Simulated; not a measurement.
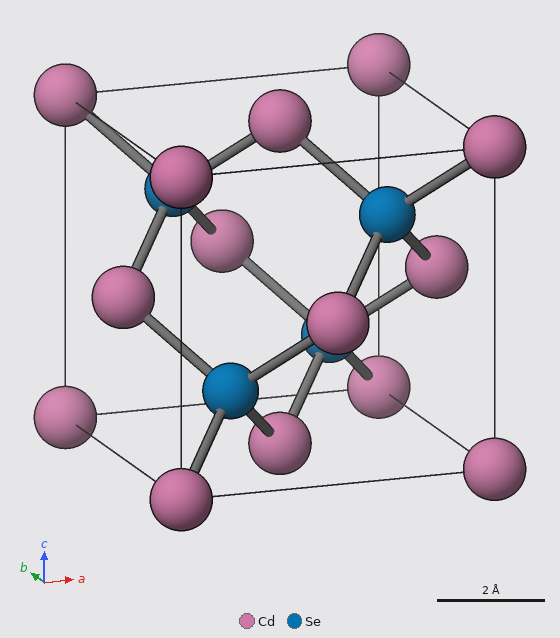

The starting point is a symmetric starting cell of CdSe (made from another compound by putting Cd in place of Hg). The picture is a ball-and-stick view of the conventional cell (4 times the calculation's cell), seen slightly off an axis. Lengths and directions refer to the drawn axes.

The calculation used an electronic-structure code, DFT PBE, scalar-relativistic, plane waves, PAW. (plane-wave cutoff 420 eV; k-point mesh 10 × 10 × 10; occupations gaussian; smearing width 0.02 eV; no spin polarisation)

Change: All lengths are scaled by −1.5 % (volume −4.5 %), the atoms keeping their fractional coordinates. No relaxation follows. The starting cell wasn't computed here and needn't be at equilibrium, so the pressure needn't be due to the change alone.

Input
```yaml
crystal:
  lattice:
    - [0.0, 3.0753396206, 3.0753396206]
    - [3.0753396206, 0.0, 3.0753396206]
    - [3.0753396206, 3.0753396206, 0.0]
  atoms:
    - { symbol: Cd, position: [0.0, 0.0, 0.0] }
    - { symbol: Se, position: [0.75, 0.75, 0.75] }
basis:
  ecutwfc: 420
kpoints:
  mp_grid: { grid: [10, 10, 10] }
hamiltonian:
  xc: pbe
scf:
  occupations: { method: gaussian, width: 0.02 }
output:
  forces: true
  stress: true
  eigenvalues: true
```

Run as
```bash
dft run input.yaml --threads 1 --pin off --max-ram 1331MiB --backend cpu --events-out ev --progress --plain --runs-dir out
```

> Predict the response.

Some distances before and after: Cd–Se 2.704 → 2.663 Å. The space group stays F-43m (No. 216). The pressure is 1.0 GPa (not all of it need come from the change, since the unchanged cell can be under pressure at this level too). All forces vanish by symmetry.

Drawn alike, the variant:

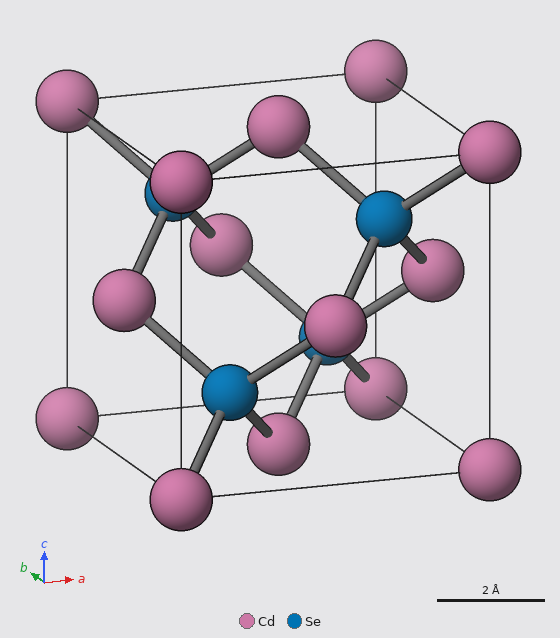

The PBE single point behind this (2 atoms in its input) took 8.6 s of wall time on one thread (processor not recorded). The program was a development build.
